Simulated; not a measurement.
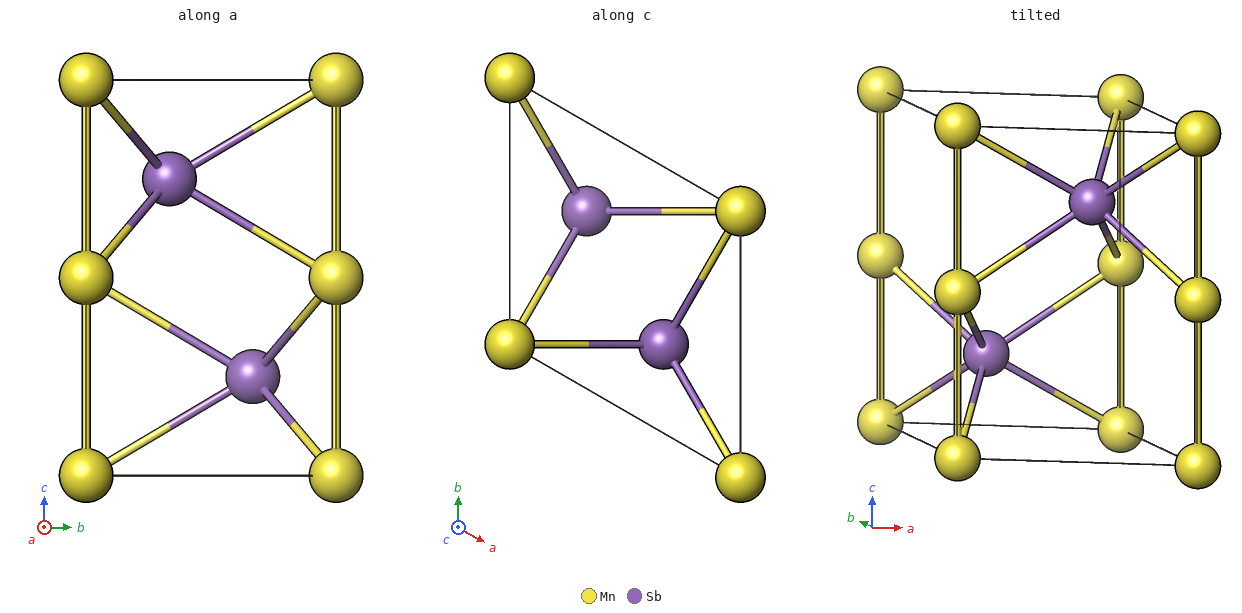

View along the a axis, along the c axis and slightly off an axis, drawn as a ball-and-stick model. The outline marks the conventional unit cell.

The bonds drawn are Mn–Mn up to 3.10 Å, Mn–Sb up to 3.39 Å (cut-off distances).

Work out the formula from the picture.

MnSb. The cell holds 2 Mn, 2 Sb, counting shared atoms by their share.

What lattice type does the structure have?

Primitive hexagonal.

What is the Hermann-Mauguin symbol of the space group?

P6_3/mmc (No. 194), with Mn on 2a and Sb on 2c.

Which known structure type is this?

Nickel arsenide (NiAs) type.

To which atoms is each Sb bonded?

Each Sb has six Mn.

Is the bonded network molecular, chain-like, layered or three-dimensional?

The bonds build a three-dimensional framework.

The cell started as a structure based on an entry of the Crystallography Open Database. It was relaxed at fixed volume with DFT PBE, scalar-relativistic, plane waves, PAW.

At this level of theory the cell isn't at rest (compressed, at 4 GPa), so its distances can differ from those at equilibrium, the more so the softer the solid.

Cost: a run of the PBE fixed-volume relaxation behind this (4 atoms in its input) took 30 s of wall time on one thread of AMD EPYC 9R05 (Zen 5), with a peak memory of 0.71 GiB. Launch command: `dft run input.yaml --threads 1 --pin off --max-ram 2560MiB --backend cpu --events-out ev --progress --plain --runs-dir out`. The host was shared, and the program was a development build.
